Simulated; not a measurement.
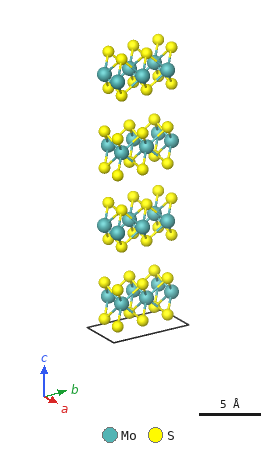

This is the input geometry for a relaxation of crystalline MoS₂ (set up in P-1). The picture is a ball-and-stick view of the 2 × 3 repeat of the cell, outlined in the plane, without the vacuum, seen slightly off an axis.

The run lets the atoms move in a fixed cell, from this start: strain = 0.04. The cell is held at a strain of 4.0 % (one member of a series).

Level of theory: Kohn-Sham DFT of a periodic cell, PBE, built-in PAW.

Input file:
```yaml
crystal:
  lattice:
    - [3.1837189491, 0.063674379, 0.0]
    - [-1.5367158447, 2.7253442989, 0.0]
    - [0.0, 0.0, 34.47923848]
  atoms:
    - { symbol: Mo, position: [0.3333333333, 0.6666666667, 0.09355563] }
    - { symbol: Mo, position: [0.3333333333, 0.6666666667, 0.72090303] }
    - { symbol: Mo, position: [0.6666666667, 0.3333333333, 0.27909697] }
    - { symbol: Mo, position: [0.6666666667, 0.3333333333, 0.90644437] }
    - { symbol: S, position: [0.6666666667, 0.3333333333, 0.0485463] }
    - { symbol: S, position: [0.6666666667, 0.3333333333, 0.67591175] }
    - { symbol: S, position: [0.3333333333, 0.6666666667, 0.23408966] }
    - { symbol: S, position: [0.3333333333, 0.6666666667, 0.86143131] }
    - { symbol: S, position: [0.6666666667, 0.3333333333, 0.13856869] }
    - { symbol: S, position: [0.6666666667, 0.3333333333, 0.76591034] }
    - { symbol: S, position: [0.3333333333, 0.6666666667, 0.32408825] }
    - { symbol: S, position: [0.3333333333, 0.6666666667, 0.9514537] }
hamiltonian:
  xc: pbe
  pseudopotentials: { kind: paw }
kpoints:
  mp_grid: { grid: [7, 7, 1] }
scf:
  occupations: { method: fermi_dirac, width: 0.05 }
output:
  forces: true
  stress: true
  eigenvalues: true
relax:
  f_tol: 0.01
  max_steps: 40
```

Launched with:
```bash
dft run input.yaml --threads 4 --pin off --max-ram 11264MiB --backend cpu --events-out ev --progress --plain --runs-dir out
```

Question: Where does the relaxation end?

Answer: Over 7 accepted moves (8 points after the start) the energy falls by 5.8 meV per atom. The largest force component goes from 0.26 to 0.0011 eV/Å. 1 step only repeated the SCF at the same geometry. The largest moves relative to the structure's centre, 1.33 Å, are those of Mo and S atoms. Largest moves by element: S 1.33 Å, Mo 1.32 Å. The cell stays as it was. Near-neighbour distances that change, for instance: Mo–S 2.381 → 2.397 Å, Mo–S 2.406 → 2.412 Å. The space group stays P-1 (No. 2).

After the run, drawn alike:

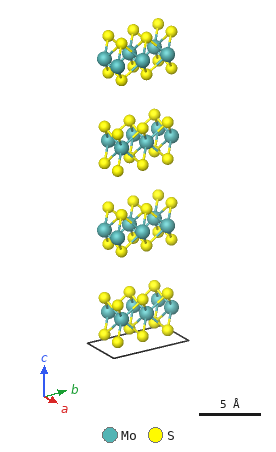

Limits of the set-up: without a dispersion correction the spacing of layers or molecules that only dispersion holds together is unreliable.

Cost: the PBE relaxation behind this (12 atoms in its input) took 79 s of wall time on 4 threads of Arm Neoverse V2, with a peak memory of 1 GiB. The host was shared, so the time is rough. The program was a development build.
